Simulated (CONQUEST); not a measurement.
# HfO2: 7 runs along one coordinate

System: HfO2 (Pca2₁, 12 atoms in the cell).
Method: Kohn-Sham DFT of a periodic cell, PBE, PseudoDojo NC PBE, no spin polarisation (CONQUEST 1.3).

The 7 runs differ only in the geometry, by an even scaling of the cell at fixed fractional positions. The structure derives from a Materials Project entry.

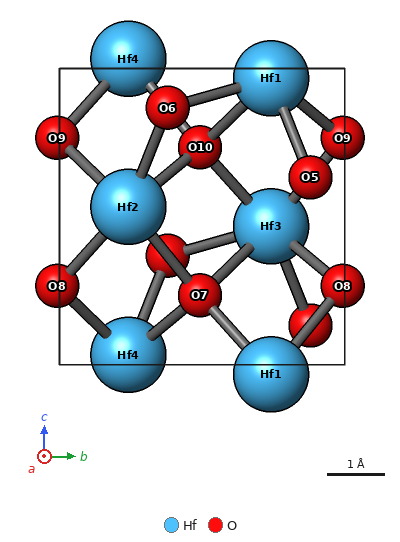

Figure 1. The structure of run 4 (ball-and-stick view of the cell of the calculation, along the a axis; atoms are numbered from 1 in the order of the input).

### Input of run 4
```
IO.Title HfO2
IO.Coordinates coords.dat
IO.FractionalAtomicCoords T
IO.Iprint 2
IO.Iprint_init 1
General.NumberOfSpecies 2
General.PseudopotentialType hamann
AtomMove.TypeOfRun static
AtomMove.FullStress T
Grid.PointsAlongX 60
Grid.PointsAlongY 60
Grid.PointsAlongZ 60
DM.SolutionMethod diagon
Diag.MPMesh T
Diag.GammaCentred T
Diag.MPMeshX 6
Diag.MPMeshY 5
Diag.MPMeshZ 5
Diag.kT 0.00183747
minE.SCTolerance 1e-6
SC.MaxIters 100
IO.AtomChargeOutput T
%block ChemicalSpeciesLabel
1 178.490 Hf
2 16.000 O
%endblock
```

Command:
```bash
Conquest
```

Lattice vectors (Å) and fractional positions of run 4:
```
   5.004764    0.000000    0.000000
   0.000000    5.032685    0.000000
   0.000000    0.000000    5.219463
Hf  0.732521  0.741440  0.966994
Hf  0.732521  0.241440  0.533006
Hf  0.267479  0.741440  0.466994
Hf  0.267479  0.241440  0.033006
O   0.928645  0.879267  0.632127
O   0.928645  0.379267  0.867873
O   0.539883  0.492292  0.233949
O   0.539883  0.992292  0.266051
O   0.460117  0.992292  0.766051
O   0.460117  0.492292  0.733949
O   0.071355  0.879267  0.132127
O   0.071355  0.379267  0.367873
```

Run 5 has the same physical settings and fractional positions; its lattice vectors (Å) are:
```
   5.037909    0.000000    0.000000
   0.000000    5.066015    0.000000
   0.000000    0.000000    5.254030
```

### Results, with one run withheld

| run | volume per atom (Å³) | free energy per atom, from the lowest run given (meV) | pressure (GPa) | gap on the mesh (eV) |
| --- | --- | --- | --- | --- |
| 1 | 10.298 | 87.29 | 29.54 | 4.53 |
| 2 | 10.517 | 52.00 | 22.09 | 4.44 |
| 3 | 10.736 | 26.58 | 15.19 | 4.36 |
| 4 | 10.955 | 10.21 | 9.04 | 4.28 |
| 5 | 11.175 | ? | ? | ? |
| 6 | 11.394 | 0.00 | −1.41 | 4.12 |
| 7 | 11.613 | 5.23 | −6.02 | 4.04 |

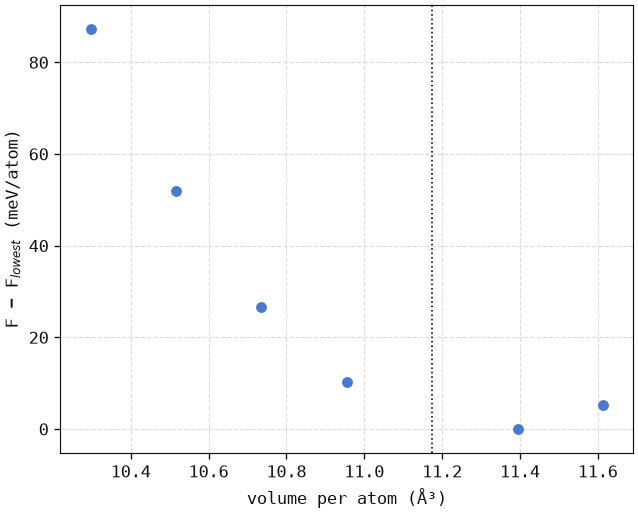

Figure 2. Free energy per atom of the runs given; the dotted line marks run 5.

Estimate the energy of run 5 from the others.

A cubic polynomial in V^(−2/3) (the Birch–Murnaghan form), fitted to the 6 runs given, misses them by at most 0.13 meV per atom. With x = V^(−2/3) − 0.20338 Å⁻², it reads F = 13.276 + 5269.7 x + 5.1764e+05 x² + 4.7107e+05 x³ (meV per atom). At run 5 it gives 1.48 meV per atom, and the run itself gives 1.53. The slope of the fit gives a pressure −dF/dV of 3.54 GPa there, and the run prints 3.83 GPa. The two needn't agree exactly: the fit is approximate, and the printed stress carries an error of its own. The fit has its minimum at 11.328 Å³ per atom, where V d²F/dV² gives 252 GPa. Cell shape and fractional positions are held, so this is the stiffness under even scaling; the relaxed bulk modulus wasn't computed. The gap on the mesh goes, without turning, from 4.53 eV in run 1 to 4.04 eV in run 7; run 5 has 4.20 eV. These are gaps of this functional on this mesh, which can miss the band edges; they aren't the measured gap.

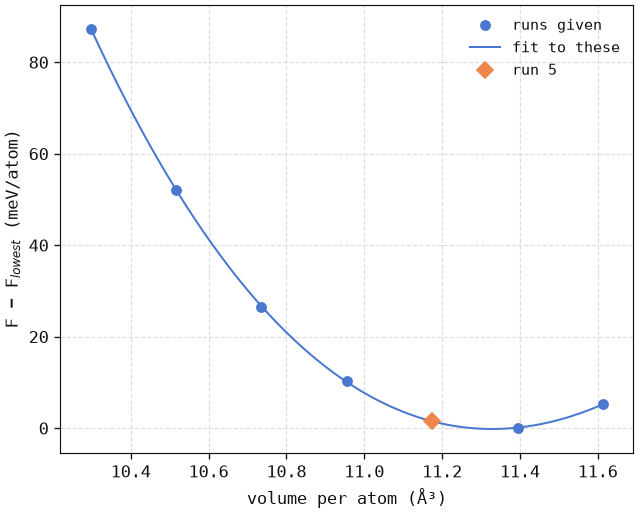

Figure 3. The fit and the withheld run.

### Some lines of the output (run 5)
```
[...]
      Using Fermi-Dirac smearing
          DFT Total Energy                 :      -357.717988776118034 Ha
          DFT Total Energy                 :      -358.366703469223694 Ha
          DFT Total Energy                 :      -358.662866002955695 Ha
          DFT Total Energy                 :      -358.651804009336558 Ha
          DFT Total Energy                 :      -358.663074406903206 Ha
          DFT Total Energy                 :      -358.664234581667415 Ha
          DFT Total Energy                 :      -358.664359830178455 Ha
          DFT Total Energy                 :      -358.664360193082302 Ha
      |* DFT total energy        =      -358.664360193082302 Ha
    force: Average pressure:      3.83190297 GPa
```

Notes: Points of doubt noted for this run: small atomic basis. Spin–orbit coupling is left out, which matters for Hf. With a small basis of atomic orbitals these values can differ much from converged plane-wave results.

Run times: 7 timed runs behind this (PBE equation of state) needed 3.7 to 4.2 min of wall time each (median 4.1 min), on one thread of Intel Xeon Platinum 8259CL (Skylake/Cascade Lake). The hosts were shared with other jobs, which can slow a run.
